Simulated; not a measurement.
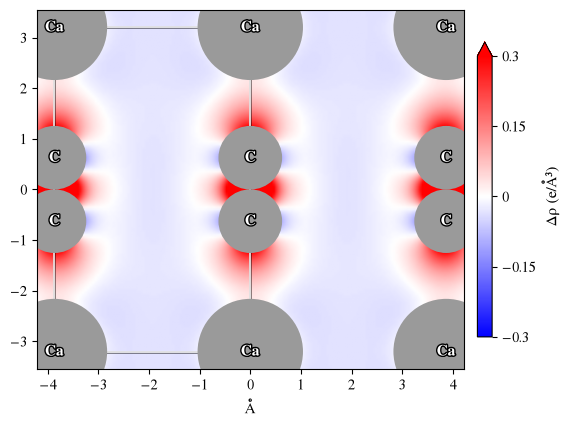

Figure. CaC2. Bonding charge density, ρ(crystal) − Σ ρ(neutral atoms): a map on the (100) plane of the conventional cell, with grey discs over the atomic cores. Cores are masked to 1.0 Å (Ca) and 0.6 Å (C).

Space group I4/mmm; not relaxed (largest force 0.5 eV/Å). The cell comes from a database of computed structures, not from a measurement.

Level of theory: DFT PBE, scalar-relativistic, plane waves, PAW.

In a PAW calculation such maps are meaningful between the atoms, not at the nuclei.

Read the map: where is density gained and where lost?

C–C (1.25 Å): Δρ is +0.97 e/Å³ at the midpoint (inside or at the edge of a masked core, so read it with care).
C–Ca (2.58 Å): Δρ is +0.05 e/Å³ at the midpoint.
Over the whole cell, outside the masked cores, the largest gain lies in the shortest C–C contact, between the masked cores, and the largest loss lies at the edge of the masked core of C.
In all about 0.26 e an atom is rearranged against the free atoms.

The run behind this (3 atoms in its input) took 27 s of wall time on one thread of Arm Neoverse V2, with a peak memory of 0.36 GiB. The host was shared, so the time is rough. The program was a development build.
